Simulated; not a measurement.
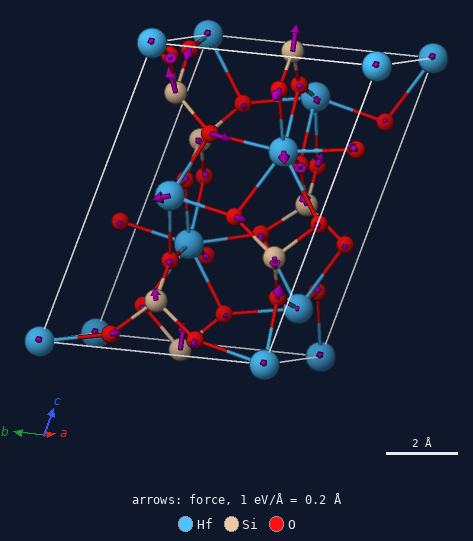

Starting geometry of a crystal of HfSiO4 (set up in P1) with the computed forces as purple arrows. A ball-and-stick model of the cell of the calculation, seen from a free direction.

Computed with DFT PBE, scalar-relativistic, plane waves, PAW.

The input:
```yaml
crystal:
  lattice:
    - [-6.6449050358, 0.0, 0.0]
    - [0.0, 6.6449050358, 0.0]
    - [3.3224525179, -3.3224525179, -9.0224221558]
  atoms:
    - { symbol: Hf, position: [0.0031387716, 0.000523647, -0.0015927256] }
    - { symbol: Hf, position: [0.3451017215, 0.3402450773, 0.6764803621] }
    - { symbol: Hf, position: [0.6674956206, 0.6691362253, 0.3325910096] }
    - { symbol: Hf, position: [0.2495837743, 0.7344542491, 0.5012662485] }
    - { symbol: Hf, position: [0.5846281165, 0.0784923799, 0.1646240807] }
    - { symbol: Hf, position: [0.9137737709, 0.4214716024, 0.8384127133] }
    - { symbol: Si, position: [0.7475785327, 0.2477034187, 0.4951722892] }
    - { symbol: Si, position: [0.0831034793, 0.586451957, 0.1650950554] }
    - { symbol: Si, position: [0.4257009494, 0.915604791, 0.8279033944] }
    - { symbol: Si, position: [0.8334535848, 0.8270208631, 0.6655605109] }
    - { symbol: Si, position: [0.1667369243, 0.1683908022, 0.3396612606] }
    - { symbol: Si, position: [0.4927627179, 0.4971948931, 0.9972601635] }
    - { symbol: O, position: [0.8887410468, 0.7147124784, 0.7938523003] }
    - { symbol: O, position: [0.2282146437, 0.0444900364, 0.460401212] }
    - { symbol: O, position: [0.5574887749, 0.3810452323, 0.1232323345] }
    - { symbol: O, position: [0.6204044313, 0.3123235434, 0.6288720563] }
    - { symbol: O, position: [0.9595167288, 0.6439256685, 0.2888281188] }
    - { symbol: O, position: [0.2890010382, 0.9697199917, 0.9522965522] }
    - { symbol: O, position: [0.9854262675, 0.3182976193, 0.6125593229] }
    - { symbol: O, position: [0.3308713476, 0.6477387624, 0.2888908523] }
    - { symbol: O, position: [0.6709072986, 0.9824430906, 0.9612281625] }
    - { symbol: O, position: [0.2290458439, 0.4185246188, 0.4556565188] }
    - { symbol: O, position: [0.5594859016, 0.7425605059, 0.1246160294] }
    - { symbol: O, position: [0.8876106706, 0.0760739668, 0.7819444445] }
    - { symbol: O, position: [0.9577729695, 0.779408011, 0.5430784264] }
    - { symbol: O, position: [0.293808519, 0.118802536, 0.2061043335] }
    - { symbol: O, position: [0.6247727974, 0.4446303681, 0.884629482] }
    - { symbol: O, position: [0.7044595342, 0.3867953291, 0.3878589165] }
    - { symbol: O, position: [0.0253885243, 0.7149397336, 0.0448740676] }
    - { symbol: O, position: [0.3467561651, 0.0318157577, 0.707180877] }
    - { symbol: O, position: [0.693818546, 0.0063303422, 0.3817063889] }
    - { symbol: O, position: [0.0197032827, 0.3403798456, 0.0547997698] }
    - { symbol: O, position: [0.3436332239, 0.6839155037, 0.7106352831] }
    - { symbol: O, position: [0.9249780883, 0.1018479869, 0.2103717434] }
    - { symbol: O, position: [0.2622948131, 0.4402165969, 0.879001781] }
    - { symbol: O, position: [0.5918911384, 0.7717905518, 0.5410631172] }
basis:
  ecutwfc: 420
  xc_grid: 2
kpoints:
  mp_grid: { grid: [2, 2, 2], shift: [0.0, 0.0, 0.0] }
hamiltonian:
  xc: pbe
scf:
  occupations: { method: gaussian, width: 0.02 }
output:
  forces: true
  stress: false
  eigenvalues: true
relax:
  adjacent_minimum: "off"
  f_tol: 0.03
  max_steps: 25
```

Command:
```bash
dft run input.yaml --threads 8 --pin off --max-ram 16384MiB --backend cpu --events-out ev --progress --plain --runs-dir out
```

What follows when this structure is relaxed?

Answer. It isn't relaxed: the largest force vector, on Si9, is 4.24 eV/Å. The final displacements follow the starting forces only in part (cosine between the two patterns 0.73). The largest move is that of O26, 0.12 Å along [−1 −3 2]. By element the largest moves are O 0.12 Å, Hf 0.12 Å, Si 0.10 Å. The lattice vectors keep their values. Among the contacts that change: Hf4–O22 1.991 → 2.139 Å, Si11–O26 1.768 → 1.638 Å, Hf5–O28 2.402 → 2.277 Å, Hf4–O33 2.153 → 2.277 Å. Among the angles between lasting bonds that change: O21–Si9–O33 123.4° → 116.2°, O19–Si7–O28 109.1° → 116.2°, Hf3–O28–Si7 156.2° → 149.6°. The space group (tolerance 0.01 Å) goes from P1 (No. 1) to I4_1/amd (No. 141). Over 3 accepted moves (4 points after the start) the energy falls by 1.818 eV per cell of the calculation. Largest force component: 3.9 eV/Å at the start, 0.0011 eV/Å at the end. 1 step only repeated the SCF at the same geometry.

The PBE relaxation behind this (36 atoms in its input) took 28 s on 8 threads of Arm Neoverse V2, with a peak memory of 2.8 GiB. The host was shared, so the time is rough. The program was a development build.
